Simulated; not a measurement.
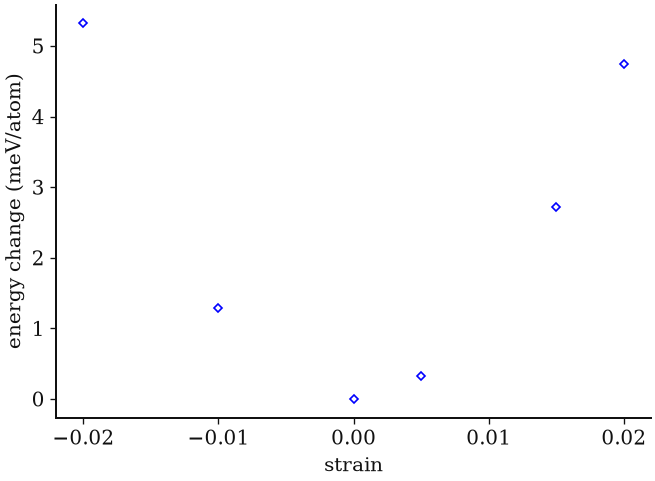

The picture above shows the energy change against strain for Ge, space group P6_3/mmc (No. 194).

The given structure:
```
CELL_PARAMETERS angstrom
3.99565 0.00000 0.00000
-1.99782 3.46033 0.00000
0.00000 0.00000 6.60271
ATOMIC_POSITIONS crystal
Ge 0.66667 0.33333 0.06298
Ge 0.33333 0.66667 0.56298
Ge 0.66667 0.33333 0.43702
Ge 0.33333 0.66667 0.93702
```

How it was computed, with an electronic-structure code: homogeneous strain of a crystal along one Voigt pattern with engineering shear, fractional coordinates fixed, by plane-wave density functional theory with PAW datasets, free energies less that of the undisturbed cell; scalar-relativistic. Level: r2SCAN, no spin polarisation.

- wave cutoff: 500 eV
- k mesh: 12×12×6
- occupations: Gaussian
- smearing width: 0.03 eV
- k shift: (0, 0, 0) (mesh steps)
- start: relaxed
- strain pattern: (0, 1, 0, 0, 0, 0) (xx yy zz yz xz xy with engineering shear)

Question: Is the starting structure at a minimum along this coordinate?

Answer: Yes: the energy rises on both sides of the starting structure, which is therefore a minimum along this path.

The computed values:

```tsv
strain	energy change (meV/atom)
-0.020	5.32
-0.010	1.29
0.000	0.00
0.005	0.32
0.015	2.72
0.020	4.75
```

Cost: 6 of the runs behind this (r2SCAN single point; inputs of 4 atoms) took 38 to 83 s of wall time each (median 62 s), on one thread of Arm Neoverse V1. Launch command: `dft run input.yaml --threads 1 --pin off --max-ram 2560MiB --backend cpu --events-out ev --progress --plain --runs-dir out`. The hosts were shared, and the program was a development build.
